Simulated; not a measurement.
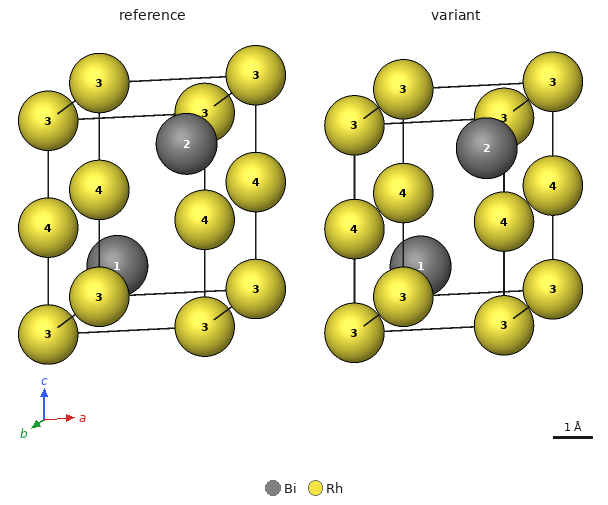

Left: a symmetric starting cell of BiRh. Right: the same structure after one change, at the same scale. The picture is a spheres-only view of the cell of the calculation, seen from a free direction.

Theory: DFT PBE, scalar-relativistic, plane waves, PAW. Set-up: plane-wave cutoff 420 eV; k-point mesh 12 × 12 × 8; occupations gaussian; smearing width 0.1 eV; no spin polarisation.

What distinguishes the right structure from the left one?

The cell is strained by −2.9 % along c and −4.4 % across it (volume −11.3 %), the atoms keeping their fractional coordinates. No relaxation follows. The starting cell wasn't computed here and needn't be at equilibrium, so pressure and forces aren't due to the change alone.

How do the computed properties respond?

Among the bonded contacts that change: Bi–Rh 2.755 → 2.645 Å, Rh–Rh 2.832 → 2.749 Å. The space group stays P6_3/mmc (No. 194). The pressure is 29.6 GPa (not all of it need come from the change, since the unchanged cell can be under pressure at this level too). The principal stresses (compression positive) are 28.3 GPa along c and 30.2 GPa across it. All forces vanish by symmetry.

The PBE single point behind this (4 atoms in its input) needed 11 s (wall time) on one thread (processor not recorded). The program was a development build.
